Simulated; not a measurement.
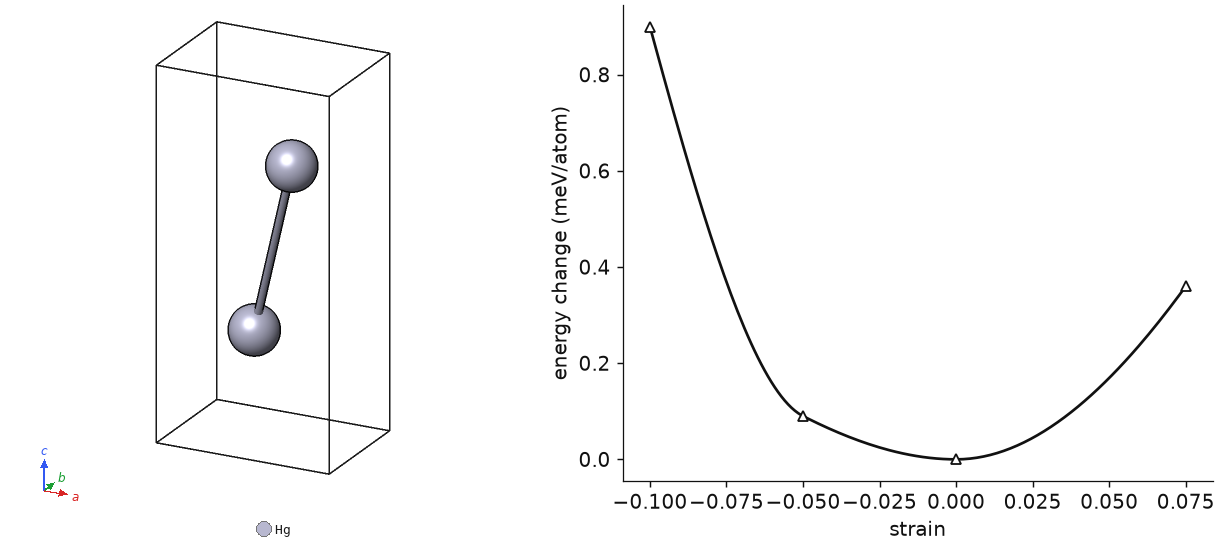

Plotted: energy change against strain for Hg, space group P6_3/mmc (No. 194). The cell is drawn beside the plot.

Structure:
```yaml
crystal:
  lattice:
    - [3.34263, 0.00000, 0.00000]
    - [-1.67132, 2.89480, 0.00000]
    - [0.00000, 0.00000, 5.30596]
  atoms:
    - { symbol: Hg, position: [0.66667, 0.33333, 0.75000] }
    - { symbol: Hg, position: [0.33333, 0.66667, 0.25000] }
```

Method: homogeneous strain of a crystal along one Voigt pattern with engineering shear, fractional coordinates fixed, by plane-wave density functional theory with PAW datasets, free energies less that of the undisturbed cell; scalar-relativistic. Level: PBE with D3(BJ), no spin polarisation.

- wave cutoff: 420 eV
- k mesh: 24×24×12
- occupations: Gaussian
- smearing width: 0.15 eV
- k shift: (0, 0, 0) (mesh steps)
- start: relaxed
- strain pattern: (0, 0, 0, 0, 0, 1) (xx yy zz yz xz xy with engineering shear)

Question: Where is the energy change lowest, and are there other minima?

Answer: The lowest computed point is at strain 0.000 (0.00 meV/atom), and no other minimum shows.

The computed values:

```json
{"strain": "-0.100", "energy change (meV/atom)": "0.90"}
{"strain": "-0.050", "energy change (meV/atom)": "0.09"}
{"strain": "0.000", "energy change (meV/atom)": "0.00"}
{"strain": "0.075", "energy change (meV/atom)": "0.36"}
```

Cost: 4 of the runs behind this (PBE+D3(BJ) single point; inputs of 2 atoms) needed 21 s to 2.2 min of wall time each, on one thread of Arm Neoverse V1. Launch command: `dft run input.yaml --threads 1 --pin off --max-ram 2560MiB --backend cpu --events-out ev --progress --plain --runs-dir out`. The hosts were shared with other jobs. The program was a development build.
